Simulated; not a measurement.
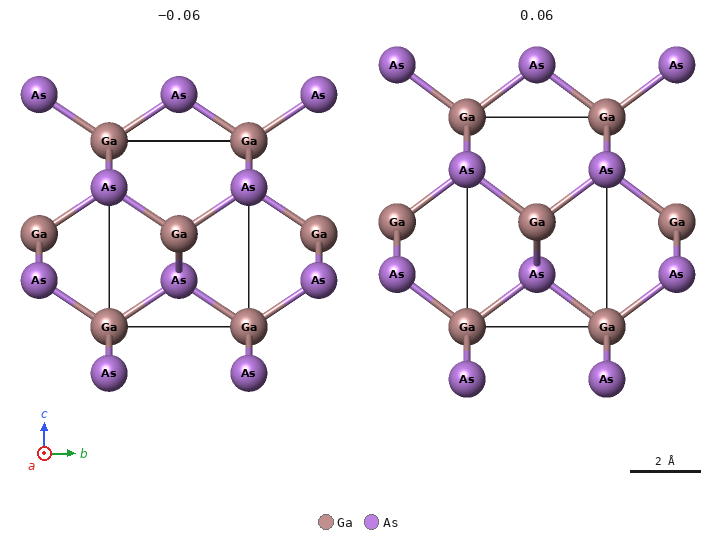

Crystalline GaAs (set up in F-43m), under strain along c alone (the other axes held, atoms fixed by symmetry), with energies (extrapolated to zero smearing) counted from the relaxed crystal, which is the row at zero; the cubic crystal is set up in a tetragonal cell with a = a(cubic)/√2 and c = a(cubic). The picture shows the first and the last member. Style: ball-and-stick. Shown: the cell of the calculation, along the a axis.

Computed with an electronic-structure code: DFT PBEsol, scalar-relativistic, plane waves, PAW. Set-up: plane-wave cutoff 420 eV; k-point mesh 10 × 10 × 6; occupations gaussian; smearing width 0.01 eV; no spin polarisation.

```tsv
strain	energy (meV/atom)	a (Å)	c (Å)
−0.06	29.55	4.001	5.318
−0.04	13.02	4.001	5.432
−0.02	?	?	?
0.0	0.00	4.001	5.658
0.02	2.95	4.001	5.771
0.04	11.79	4.001	5.884
0.06	26.08	4.001	5.997
```

Question: One row is withheld. What does the calculation give there?

Answer: A parabola through three neighbouring rows (−0.06, −0.04, 0.0) gives, with Lagrange weights, (−0.3333)(29.55) + (1.0000)(13.02) + (0.3333)(0.00) = 3.17 meV/atom. The calculation gives 3.26 meV/atom (a = 4.001 Å, c = 5.545 Å). The estimate is 0.09 meV/atom too low. From the first member to the last: As–Ga 2.402 → 2.500 Å.

The whole series:

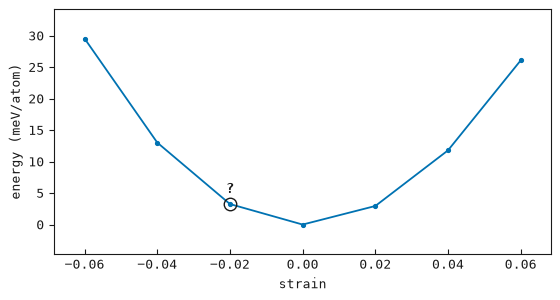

Time and hardware: 6 of the runs behind this (PBEsol single point; inputs of 4 atoms) took 22 to 30 s of wall time each (median 24 s), on one thread of Arm Neoverse V1. Launch command: `dft run input.yaml --threads 1 --pin off --max-ram 2560MiB --backend cpu --events-out ev --progress --plain --runs-dir out`. The hosts were shared, so the times are rough. The program was a development build.
